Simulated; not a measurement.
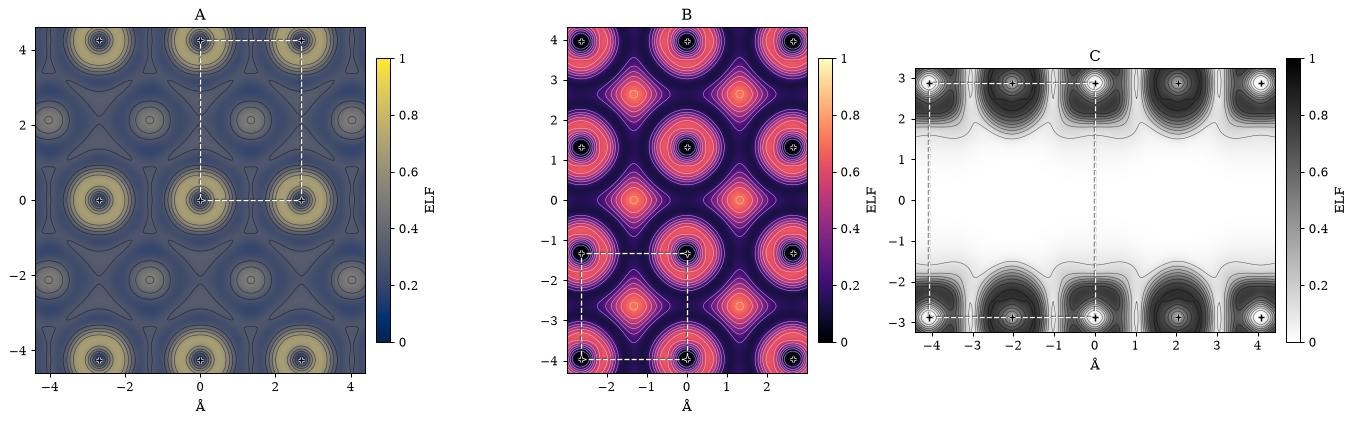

The electron localisation function of 3 systems, each on a plane through atoms (crosses mark nuclei in the plane).

Computed with DFT PBEsol, scalar-relativistic, plane waves, PAW.

System 1: Ti, the (001) plane of the conventional cell. Space group I4/mmm; changed on purpose from its base cell (strain -0.080 along x and y, +0.080 along z, atoms carried along); computed pressure about 11 GPa in this cell; computed without spin polarisation.

```
Ti
1.0
     1.86760   -1.86760    0.00000
     1.86760    1.86760    0.00000
     0.00000    0.00000    4.38480
Ti
2
Direct
  0.00000 0.00000 0.00000
  0.50000 0.50000 0.50000
```

System 2: Ru, the (100) plane of the conventional cell. Space group P6₃/mmc; computed without spin polarisation.

```
CELL_PARAMETERS angstrom
2.68952 0.00000 0.00000
-1.34476 2.32920 0.00000
0.00000 0.00000 4.25192
ATOMIC_POSITIONS crystal
Ru 0.33333 0.66667 0.25000
Ru 0.66667 0.33333 0.75000
```

System 3: TaF3, the (110) plane of the conventional cell. Space group Pm-3m.

```yaml
crystal:
  lattice:
    - [4.07551, 0.00000, 0.00000]
    - [0.00000, 4.07551, 0.00000]
    - [0.00000, 0.00000, 4.07551]
  atoms:
    - { symbol: Ta, position: [0.00000, 0.00000, 0.00000] }
    - { symbol: F, position: [0.50000, 0.00000, 0.00000] }
    - { symbol: F, position: [0.00000, 0.50000, 0.00000] }
    - { symbol: F, position: [0.00000, 0.00000, 0.50000] }
```

Question: Which map belongs to which system?

Answer: Panel A is system 2, Ru: the plane holds Ru. Ru–Ru (2.69 Å): the ELF is about 0.30 at the midpoint. Panel B is system 1, Ti: the plane holds Ti. Ti–Ti (2.64 Å): the ELF is about 0.15 at the midpoint (no localised pair shows between them). Panel C is system 3, TaF3: the plane holds Ta and F. Ta–F (2.04 Å): the ELF peaks at about 0.80 in the valence shell of F, 0.6 Å from its nucleus, and drops to about 0.10 between the two atoms (no shared electron pair shows on this line).

Wall-clock times: PBEsol single point (2 runs), 8.4 to 21 s each on 1 to 2 threads; PBEsol cell relaxation (4 atoms), 18 s on one thread. They ran on AMD EPYC (Zen 3) or Arm Neoverse V1. Launch command of the longest: `dft run input.yaml --threads 2 --pin off --max-ram 5120MiB --backend cpu --events-out ev --progress --plain --runs-dir out`. Each time covers all that its run computed. The hosts were shared, so the times are rough. The program was a development build.
